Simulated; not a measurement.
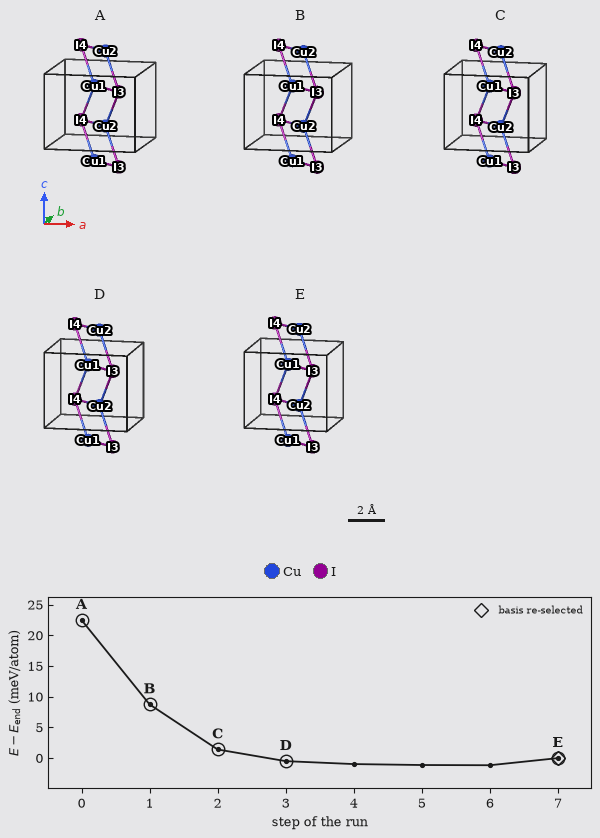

Frames of a relaxation of crystalline CuI (built on the database structure type), marked on the history of the run. The picture is a ball-and-stick view of the cell of the calculation, seen slightly off an axis.

Method: DFT, PBE-D3(BJ), plane waves, PAW. Settings: plane-wave cutoff 420 eV; k-point mesh 4 × 4 × 6; occupations fermi dirac; smearing width 0.02 eV; no spin polarisation; cell and atoms relaxed; force threshold 0.005 eV/Å.

Describe the path.

The energy falls by 22.5 meV per atom in 6 accepted moves (7 points after the start). The largest force component goes from 0.16 to 0.0017 eV/Å. The pressure goes from −0.55 to 0.00 GPa. The SCF was repeated once at an unchanged geometry on a basis and grid sized afresh for the cell, which shifted the energy by 1.2 meV per atom at most. The largest moves relative to the cell, 0.11 Å, are those of I3 and I4. I3 goes along [1 −1 0]. Largest moves by element: I 0.11 Å, Cu 0.05 Å. The drawn cell changes as follows: a = b 5.264 → 4.826 Å (−8.3 %), c 4.307 → 4.367 Å (+1.4 %), γ 89.7° → 93.1°; the volume changes by −14.9 %. Some distances before and after: Cu1–Cu2 2.456 → 2.500 Å, Cu1–I3 2.595 → 2.614 Å, Cu1–I4 2.576 → 2.591 Å. The space group stays Cmcm (No. 63). Energy changes below include the shifts from bases selected anew. From step 0 to 1: I atoms move most (0.10 Å), volume −7.6 %, energy −13.8 meV per atom. From step 1 to 2: I atoms move most (0.02 Å), volume −6.1 %, energy −7.3 meV per atom. From step 2 to 3: volume −2.2 %, energy −1.9 meV per atom. From step 3 to 7: volume +0.2 %, energy +0.5 meV per atom.

```tsv
step	E − E(0), meV/atom	largest force component, eV/Å	pressure, GPa	volume, Å³/atom	note
0	0.00	0.1599	-0.55	29.835	
1	-13.76	0.0833	-0.33	27.566	
2	-21.11	0.0379	0.39	25.894	
3	-23.01	0.0566	0.44	25.328	
4	-23.49	0.0188	-0.08	25.405	
5	-23.64	0.0137	-0.05	25.399	
6	-23.67	0.0015	0.01	25.390	
7	-22.52	0.0017	0.00	25.390	same geometry, new basis
```

A run of the PBE-D3(BJ) relaxation behind this (4 atoms in its input) took 31 s (wall time) on 2 threads of Arm Neoverse V1, with a peak memory of 0.46 GiB. Launch command: `dft run input.yaml --threads 2 --pin off --max-ram 2211MiB --backend cpu --events-out ev --progress --plain --runs-dir out`. The host was shared, and the program was a development build.
